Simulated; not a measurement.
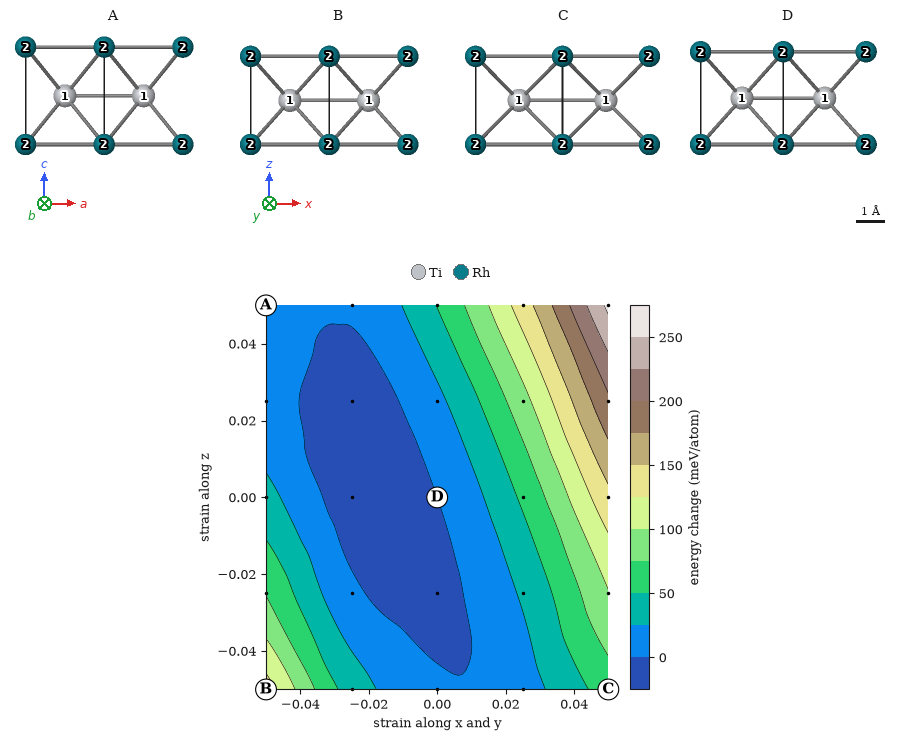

Energy scan for solid TiRh (P4/mmm), in which the cell is strained equally along x and y and separately along z, with the atoms kept at their fractional coordinates. x, y and z are the Cartesian axes of the input. The map is interpolated between the computed points (dots). The lettered frames are marked on it. A ball-and-stick model of the cell of the calculation, repeated 2 × 2 × 1 with one cell outlined, seen along the b axis.

Level of theory: DFT PBEsol, scalar-relativistic, plane waves, PAW. Settings: plane-wave cutoff 420 eV; k-point mesh 16 × 16 × 14; occupations gaussian; smearing width 0.15 eV; no spin polarisation. Energies (free energies at the smearing named) are counted from the cell as listed in its source, which wasn't relaxed.

What does the map show?

In pairs of (strain along x and y; strain along z): the lowest computed point lies at (−0.025, 0.025) (−11.1 meV/atom), the highest at (0.050, 0.050) (255.9 meV/atom). The valley is tilted: raising the in-plane strain is made harder by raising the strain along z. Over the ranges scanned the energy rises more along the first axis, the in-plane strain. The pressure runs from −25.2 GPa at (0.050, 0.050) to 32.3 GPa at (−0.050, −0.050). The frames lie at A (−0.050, 0.050): 6.5 meV/atom, B (−0.050, −0.050): 136.1 meV/atom, C (0.050, −0.050): 61.5 meV/atom, D (0.000, 0.000): 0.0 meV/atom.

Timing: 25 of the runs behind this (PBEsol single point; inputs of 2 atoms) took 8.2 to 13 s of wall time each (median 9.9 s), on one thread of Arm Neoverse V1. Launch command: `dft run input.yaml --threads 1 --pin off --max-ram 2560MiB --backend cpu --events-out ev --progress --plain --runs-dir out`. The hosts were shared, and the program was a development build.
